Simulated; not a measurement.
**Ti₃Ni: band-structure calculation (part 1 of 3)**

- system: Ti₃Ni (Pm-3m, 4 atoms in the cell)
- method: DFT r2SCAN, scalar-relativistic, plane waves, PAW, spin-polarised

The structure derives from a Materials Project entry. Figures and captions count atoms from 1; the log counts them from 0 in places.

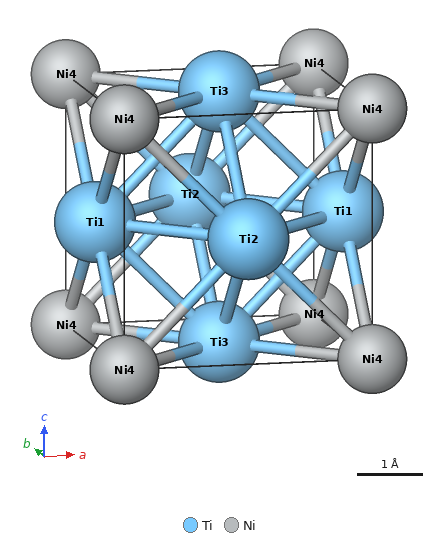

Fig. 1: The structure (ball-and-stick view of the cell of the calculation, seen slightly off an axis; atoms are numbered from 1 in the order of the input). Near neighbours in the crystal (not all of them lie inside the picture): Ti has 4 Ni at 2.79 Å and 8 Ti at 2.79 Å; Ni has 12 Ti at 2.79 Å.

Input file
```yaml
crystal:
  lattice:
    - [3.9408144039, 0.0, 0.0]
    - [0.0, 3.9408144039, 0.0]
    - [0.0, 0.0, 3.9408144039]
  atoms:
    - { symbol: Ti, position: [0.0, 0.5, 0.5] }
    - { symbol: Ti, position: [0.5, 0.0, 0.5] }
    - { symbol: Ti, position: [0.5, 0.5, 0.0] }
    - { symbol: Ni, position: [0.0, 0.0, 0.0], spin: 2.0 }
basis:
  ecutwfc: 500
kpoints:
  mp_grid: { grid: [10, 10, 10] }
  band_path:
    path:
      - [[0.0, 0.0, 0.0], [0.0, 0.5, 0.0], [0.5, 0.5, 0.0], [0.0, 0.0, 0.0], [0.5, 0.5, 0.5], [0.0, 0.5, 0.0]]
      - [[0.5, 0.5, 0.5], [0.5, 0.5, 0.0]]
    npoints: 14
hamiltonian:
  xc: r2scan
scf:
  occupations: { method: gaussian, width: 0.1 }
  n_extra_bands: 10
output:
  forces: true
  stress: true
  eigenvalues: true
  populations: true
  dos: { projected: true, de: 0.02, nscf_kmesh: { grid: [15, 15, 15] } }
  bader: true
magnetization:
  spin_polarized: true
```

Launched with:
```bash
dft run input.yaml --threads 1 --pin off --max-ram 2560MiB --backend cpu --events-out ev --progress --plain --runs-dir out
```

Log
```
scf.n_extra_bands = 10 over 27 filled bands (N_el = 54.0): the run solves 37 bands
Engine: dft, x86_64-unknown-linux-gnu
Pseudopotentials: kind: paw
Pseudopotential: Ti, paw, valence charge 12, recommended cutoff 500 eV (meta_gga), Ti.paw
Pseudopotential: Ni, paw, valence charge 18, recommended cutoff 500 eV (meta_gga), Ni.paw
Functional definition: r2SCAN
  parameter k0 = 0.174
  parameter k1 = 0.065
  parameter a1 = 4.9479
  exchange = r2scan_x(k0 = k0, k1 = k1, a1 = a1)
  correlation = r2scan_c
Crystal: 4 atoms, lattice volume = 61.201 Å³
Basis set: ecut = 500 eV, 1551 PW (Γ), exchange–correlation on 120×120×120 points (64 copies of the dense FFT grid, shifted against one another)
Bands: 37, of which v1, the nominal top of the filled ones, is band 27 counted from 1 (26 counted from 0)
Symmetry: 48 space group operations
Space group: Pm-3m (ITA 221), of the structure as read, at distance tolerance 3.9e-5 Å
Magnetic group: BNS 221.92 (UNI 1594), of the structure as read, at distance tolerance 3.9e-5 Å
k-points: 56 of 1000
Non-local potential: Ti, projectors of the file, l = 0: 3, l = 1: 2, l = 2: 3, l = 3: 1
Non-local potential: Ni, projectors of the file, l = 0: 3, l = 1: 2, l = 2: 3, l = 3: 1
PAW form: soft (Blöchl's): semilocal exchange-correlation on the pseudo side does not see the compensation charge
PAW frozen core: Ti, regenerated for the run's functional (the file was generated under x = pbe(κ = 0.804, μ = 0.2195149727645171), c = pbe(β = 0.06672455060314922))
PAW frozen core: Ni, regenerated for the run's functional (the file was generated under x = pbe(κ = 0.804, μ = 0.2195149727645171), c = pbe(β = 0.06672455060314922))
PAW one-centre angular grid: Ti, 590 points (default); XC on 160 Gauss nodes
PAW one-centre angular grid: Ni, 590 points (default); XC on 160 Gauss nodes
Initial density: superposition of atomic densities (chi_scale 0.1, normalization cell)
Starting moments: Σ|m| = 2 μB on 1 of 4 sites
Initial wavefunctions: pseudopotential atomic-orbital guess
Functional: x = r2scan, c = r2scan; τ floored in thin density (d = 2e-4 eV/Å³)
```

The r2SCAN single point behind this (4 atoms in its input) took 2.9 min of wall time on one thread of Intel Xeon Platinum 8259CL (Skylake/Cascade Lake). The host was shared, and the program was a development build.
